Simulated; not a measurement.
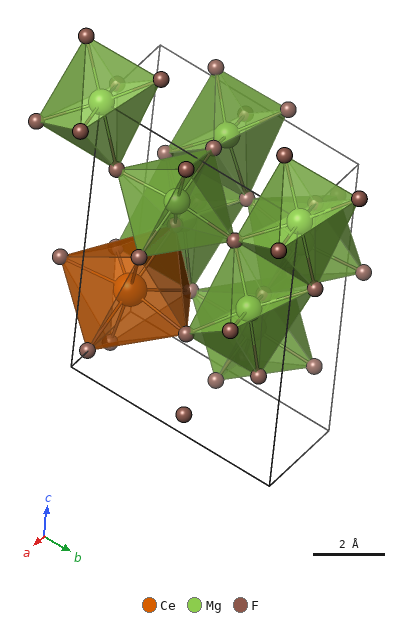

The input geometry (polyhedral view of the cell of the calculation, seen slightly off an axis; polyhedra are completed across the faces of the cell).

**Single-point calculation of CeMg$_{7}$F$_{16}$ (charge +1) (part 1 of 4)**

- system: CeMg$_{7}$F$_{16}$ (defect cell, 24 atoms in the cell, total charge +1)
- method: DFT, PBEsol, plane waves, PAW, Ueff = 5 eV on Ce f

The structure derives from a Materials Project entry. The run did not end well.

### The input
```yaml
crystal:
  lattice:
    - [4.6383391046, 4.6383391046, 0.0]
    - [-4.6383391046, 4.6383391046, 0.0]
    - [0.0, -4.6383391046, 6.1248864529]
  atoms:
    - { symbol: Ce, position: [0.5420403615, 0.1228340583, 0.2499824735], spin: 1.0 }
    - { symbol: Mg, position: [0.8999120055, 0.3876870227, 0.7744660723] }
    - { symbol: Mg, position: [0.1453842192, 0.6255426687, 0.2499877722] }
    - { symbol: Mg, position: [0.3754462257, 0.8632131182, 0.7255159353] }
    - { symbol: Mg, position: [0.7771962969, 0.7528559492, 0.5100265567] }
    - { symbol: Mg, position: [-0.0298880245, -0.0037844412, -0.0135864997] }
    - { symbol: Mg, position: [0.2336947331, 0.2597932022, 0.513571719] }
    - { symbol: Mg, position: [0.5171567173, 0.4928233754, -0.0100411028] }
    - { symbol: F, position: [0.6800035442, -0.0119866065, -0.0103076484] }
    - { symbol: F, position: [0.9403075434, 0.2483117857, 0.510299487] }
    - { symbol: F, position: [0.2209190564, 0.495198575, 0.0089599793] }
    - { symbol: F, position: [0.4619514843, 0.7362300868, 0.4910159163] }
    - { symbol: F, position: [0.6439852938, 0.8010928577, 0.2499915167] }
    - { symbol: F, position: [0.8498163827, 0.0738423669, 0.7426562319] }
    - { symbol: F, position: [0.1521647669, 0.3121446429, 0.2499888494] }
    - { symbol: F, position: [0.3571528726, 0.5811791418, 0.7573310773] }
    - { symbol: F, position: [0.5602127915, 0.3057222362, 0.5774582436] }
    - { symbol: F, position: [0.8280836109, 0.5146717248, 0.0156432113] }
    - { symbol: F, position: [0.0624318588, 0.7490267042, 0.4843383637] }
    - { symbol: F, position: [0.2327319062, -0.0217436533, -0.0774887564] }
    - { symbol: F, position: [0.6592077546, 0.4408221476, 0.2499901005] }
    - { symbol: F, position: [0.873768362, 0.6746655121, 0.7496146261] }
    - { symbol: F, position: [0.1694808161, 0.9400523697, 0.249987215] }
    - { symbol: F, position: [0.3741565512, 0.1750462573, 0.750371362] }
  host:
    lattice:
      - [4.6383391046, 0.0, 0.0]
      - [0.0, 4.6383391046, 0.0]
      - [0.0, 0.0, 3.0624432265]
    atoms:
      - { symbol: Mg, position: [0.5, 0.5, 0.5] }
      - { symbol: Mg, position: [0.0, 0.0, 0.0] }
      - { symbol: F, position: [0.6966139867, 0.6966139867, 0.0] }
      - { symbol: F, position: [0.8033860133, 0.1966139867, 0.5] }
      - { symbol: F, position: [0.3033860133, 0.3033860133, 0.0] }
      - { symbol: F, position: [0.1966139867, 0.8033860133, 0.5] }
total_charge: 1
basis:
  ecutwfc: 420
  xc_grid: 2
kpoints:
  mp_grid: { grid: [2, 2, 2], shift: [0.0, 0.0, 0.0] }
hamiltonian:
  xc: pbesol
  hubbard: { sites: [{ species: Ce, l: f, u_eff: 5.0 }] }
scf:
  occupations: { method: gaussian, width: 0.02 }
  lower_state_search: standard
  algorithm: density_mixing
  initial_density: { chi_scale: 0.1 }
output:
  forces: true
  eigenvalues: true
magnetization:
  spin_polarized: true
```

Launch command:
```bash
dft run input.yaml --threads 8 --pin off --max-ram 14336MiB --backend cpu --events-out ev --progress --plain --runs-dir out
```

### What the program printed
```
Warning: the atoms were moved onto the symmetric positions of the space group found under crystal.symmetry.tolerance 1.0e-5 (fractional; no operation is sought that the atoms, as they stand in a round, miss by more than twice it, and no atom is moved by as much as it), and the run uses the moved positions. Before a round's move an operation carried an atom to 9.93e-5 Å from where it should land, the largest such distance. Atom 16 (counting from 0) moved farthest, by 4.97e-5 Å; the longest move in fractions of the cell, of whichever atom, is 0.98 of the tolerance, in 1 round. To run the atoms as typed, lower crystal.symmetry.tolerance until the operations that they miss are no longer found, or set crystal.symmetry.detect: false (a key that needs symmetry detection or time reversal refuses this as the deck is read). The positions used, in the order of the run's atom list: position: [0.5420443893708333, 0.12283808617083335, 0.24999052924166668]; position: [0.8999164125708333, 0.3876873674208333, 0.7744655977416666]; position: [0.14538559772083334, 0.6255440472208333, 0.24999052924166668]; position: [0.37544134407083335, 0.8632122989208334, 0.7255154607416667]; position: [0.7771923231208334, 0.7528554783208333, 0.5100243589916666]; position: [-0.029887240579166693, -0.0037862143791666594, -0.01358858010833334]; position: [0.2336918687708334, 0.25979289497083335, 0.5135696385916667]; position: [0.5171584933708334, 0.4928216485708333, -0.01004330050833333]; position: [0.6800010649208333, -0.011991889279166666, -0.010313038458333344]; position: [0.9403046326208333, 0.2483116784208333, 0.5102940969416666]; position: [0.22092257682083333, 0.49520163737083334, 0.008962560741666653]; position: [0.46195054532083335, 0.7362296058708333, 0.49101849774166667]; position: [0.6439848000708334, 0.8010923639708334, 0.24999052924166668]; position: [0.8498143536208334, 0.07384048032083329, 0.7426531065416666]; position: [0.15216560682083335, 0.3121454828208333, 0.24999052924166668]; position: [0.3571517763208334, 0.5811779030208334, 0.7573279519416667]; position: [0.5602119916708334, 0.30572893427083336, 0.5774640292416666]; position: [0.8280838176208334, 0.5146752972708334, 0.015642953041666668]; position: [0.06243139382083334, 0.7490228734708333, 0.48433810544166667]; position: [0.23273849167083338, -0.02174456572916666, -0.07748297075833337]; position: [0.6592079689708333, 0.44082236197083335, 0.24999052924166668]; position: [0.8737720402208333, 0.6746654683208334, 0.7496121612916666]; position: [0.16948247322083332, 0.9400540268208333, 0.24999052924166668]; position: [0.37415040817083334, 0.17504383627083336, 0.7503688971916667];
Ce: projections on atomic orbitals take those of the free atom [Kr 4d10] 4f1 5s2 5p6 5d1 6s2, of charge +0.00 (hamiltonian.pseudopotentials.projection_atoms); the dataset's partial waves leave at most 1.4e-5 of an orbital's norm unspanned inside its sphere
Mg: projections on atomic orbitals take those of the free atom [He] 2s2 2p6 3s2, of charge +0.00 (hamiltonian.pseudopotentials.projection_atoms); the dataset's partial waves leave at most 2.0e-8 of an orbital's norm unspanned inside its sphere
F: projections on atomic orbitals take those of the free atom [He] 2s2 2p5, of charge +0.00 (hamiltonian.pseudopotentials.projection_atoms); the dataset's partial waves leave at most 1.6e-8 of an orbital's norm unspanned inside its sphere
Engine: dft, aarch64-unknown-linux-gnu
Pseudopotentials: kind: paw
Pseudopotential: Ce, paw, valence charge 12, recommended cutoff 420 eV (normal), Ce.paw
Pseudopotential: Mg, paw, valence charge 10, recommended cutoff 420 eV (normal), Mg.paw
Pseudopotential: F, paw, valence charge 7, recommended cutoff 420 eV (normal), F.paw
Functional definition: PBEsol
  exchange = pbesol_x
  correlation = pbesol_c
Crystal: 24 atoms, lattice volume = 263.544 Å³
Basis set: ecut = 420 eV, 5125 PW (Γ), exchange–correlation on 90×90×108 points (8 copies of the dense FFT grid, shifted against one another)
Bands: 121, of which v1, the nominal top of the filled ones, is band 97 counted from 1 (96 counted from 0)
Symmetry: 2 space group operations
Space group: Cm (ITA 8), of the structure as read, at distance tolerance 6.4e-5 Å
Magnetic group: BNS 8.32 (UNI 39), of the structure as read, at distance tolerance 6.4e-5 Å
k-points: 6 of 8
Non-local potential: Ce, projectors of the file, l = 0: 3, l = 1: 2, l = 2: 2, l = 3: 3
Non-local potential: Mg, projectors of the file, l = 0: 3, l = 1: 2, l = 2: 1
Non-local potential: F, projectors of the file, l = 0: 2, l = 1: 2, l = 2: 1
PAW form: soft (Blöchl's): semilocal exchange-correlation on the pseudo side does not see the compensation charge
PAW frozen core: Ce, regenerated for the run's functional, and the local potential with it (the file was generated under x = pbe(κ = 0.804, μ = 0.2195149727645171), c = pbe(β = 0.06672455060314922))
PAW frozen core: Mg, regenerated for the run's functional, and the local potential with it (the file was generated under x = pbe(κ = 0.804, μ = 0.2195149727645171), c = pbe(β = 0.06672455060314922))
PAW frozen core: F, regenerated for the run's functional, and the local potential with it (the file was generated under x = pbe(κ = 0.804, μ = 0.2195149727645171), c = pbe(β = 0.06672455060314922))
PAW one-centre angular grid: Ce, 590 points (default); XC on 64 Gauss nodes
PAW one-centre angular grid: Mg, 110 points (default); XC on 64 Gauss nodes
PAW one-centre angular grid: F, 110 points (default); XC on 64 Gauss nodes
Initial density: superposition of atomic densities (chi_scale 0.1, normalization cell, long waves kept (reshape's long-wave potential 0.06 eV rms))
Starting moments: Σ|m| = 1 μB on 1 of 24 sites
Initial wavefunctions: pseudopotential atomic-orbital guess
Functional: x = pbesol(κ = 0.804, μ = 0.12345679012345678), c = pbesol(β = 0.046)
```

The run behind this (24 atoms in its input) was stopped at its time limit after 46 s of wall time on 8 threads of Arm Neoverse V1, with a peak memory of 1.5 GiB. The machine was shared, so the time is rough. The program was a development build.
